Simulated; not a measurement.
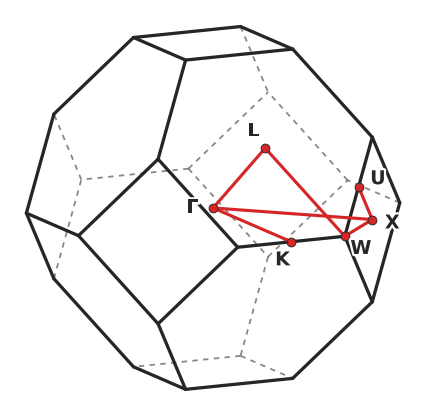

Crystal: MgZrF6, coordinates from a relaxation with DFT PBE, scalar-relativistic, plane waves, PAW. The figure shows the first Brillouin zone with its special points and a band path. The drawing is computed from the coordinates (standard cell, symmetry found to 0.002 Å).

Labels and path follow the convention of Hinuma et al. (2017), as computed by seekpath.

> What lattice type do the shape and the labels point to?

A face-centred cubic lattice (cF; extended symbol cF2). The zone is a truncated octahedron in its combinatorial type: 14 faces (6 with 4 edges, 8 with 6 edges), 36 edges, 24 vertices.

> In which order does the conventional band path visit the special points?

Γ–X–U | K–Γ–L–W–X

Time and hardware: a run of the PBE cell relaxation behind this (8 atoms in its input) took 9.7 s on 4 threads of Arm Neoverse V1, with a peak memory of 0.5 GiB. The host was shared, and the program was a development build.
